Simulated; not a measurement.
BAs

The calculation's input:

```
crystal:
  lattice:
    - [0.0, 2.3885, 2.3885]
    - [2.3885, 0.0, 2.3885]
    - [2.3885, 2.3885, 0.0]
  atoms:
    - { symbol: B, position: [0.0, 0.0, 0.0] }
    - { symbol: As, position: [0.7560430214, 0.7560430214, 0.7560430214] }
basis:
  ecutwfc: 420
kpoints:
  mp_grid: { grid: [12, 12, 12] }
hamiltonian:
  xc: pbe
scf:
  occupations: { method: gaussian, width: 0.05 }
output:
  forces: true
  stress: true
  eigenvalues: true
  write_density: true
  write_potential: true
  elf: true
  volumetric_format: npy
```

Run with:

```sh
dft run input.yaml --threads 1 --pin off --max-ram 2560MiB --backend cpu --events-out ev --progress --plain --runs-dir out
```

Below, planes, directions and counts refer to the conventional cell (a = 3.38 Å, b = 3.38 Å, c = 8.27 Å, α = 90.00°, β = 90.00°, γ = 120.00°).

Space group R3m; changed on purpose from its base cell (all As atoms moved +0.050 Å, as atom 2 along Cartesian [1 1 1]); not relaxed (largest force 0.9 eV/Å); computed pressure about 3 GPa in this cell.

These are results of DFT PBE, scalar-relativistic, plane waves, PAW, not measurements.

### What will maps of the valence pseudo-density and electron localisation function show?

B–As (2.02 Å): ρ is about 0.85 e/Å³ halfway; the ELF peaks at about 0.90 between the atoms: localised, covalent bonding.

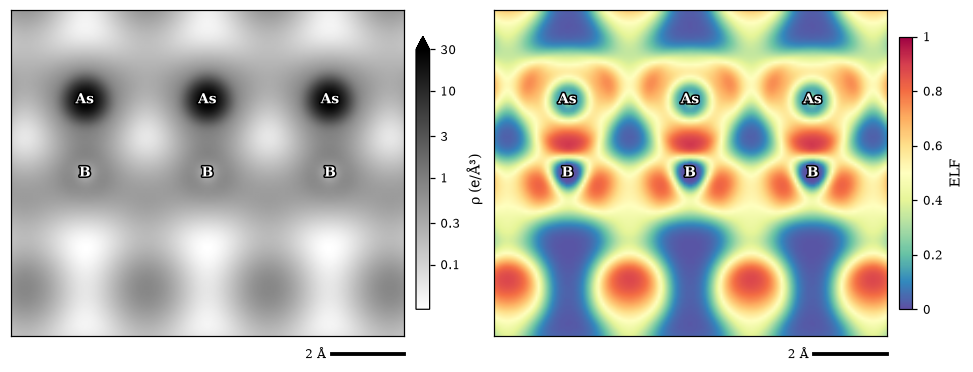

Computed valence pseudo-density and electron localisation function on the (010) plane of the conventional cell, in this order. 

Run time: the PBE single point behind this (2 atoms in its input) took 13 s of wall time on one thread of AMD EPYC (Zen 3), with a peak memory of 0.4 GiB. The host was shared with other jobs. The program was a development build.
